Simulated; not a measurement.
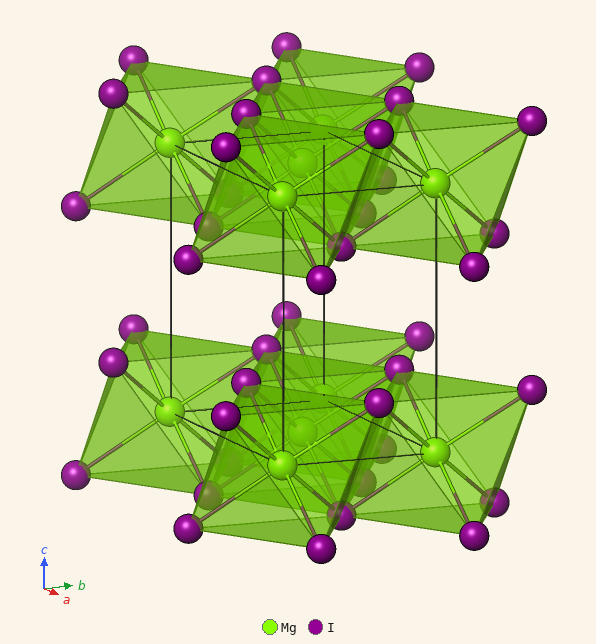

A polyhedral rendering, viewed slightly off an axis. One conventional unit cell is outlined, and atoms on its boundary appear in each equivalent place. Some neighbours outside the box are added.

MgI$_{2}$, space group Cm (No. 8), a = 7.19 Å, b = 4.15 Å, c = 6.86 Å, α = 90.00°, β = 90.00°, γ = 90.00°.

All computed values are from the program, DFT PBEsol, scalar-relativistic, plane waves, PAW. Settings: wavefunction cutoff 420 eV, k-points about 0.29 Å⁻¹ apart, Gaussian smearing of 0.02 eV, no spin polarisation.

**What does the calculation say: metal or gapped?**

An insulator at this level, with a gap of 3.46 eV on the k-mesh (the true edges may lie between mesh points, so the gap can be somewhat smaller).

**What is the pressure at this volume?**

The computed pressure is -0.1 GPa, close to zero.

It derives from a measured structure from the Crystallography Open Database. The cell was then strained or its atoms displaced on purpose. The program was used for an electronic-structure calculation on it.

The PBEsol single point behind this (3 atoms in its input) took 8.3 s (wall time) on one thread (processor not recorded). The program was a development build.
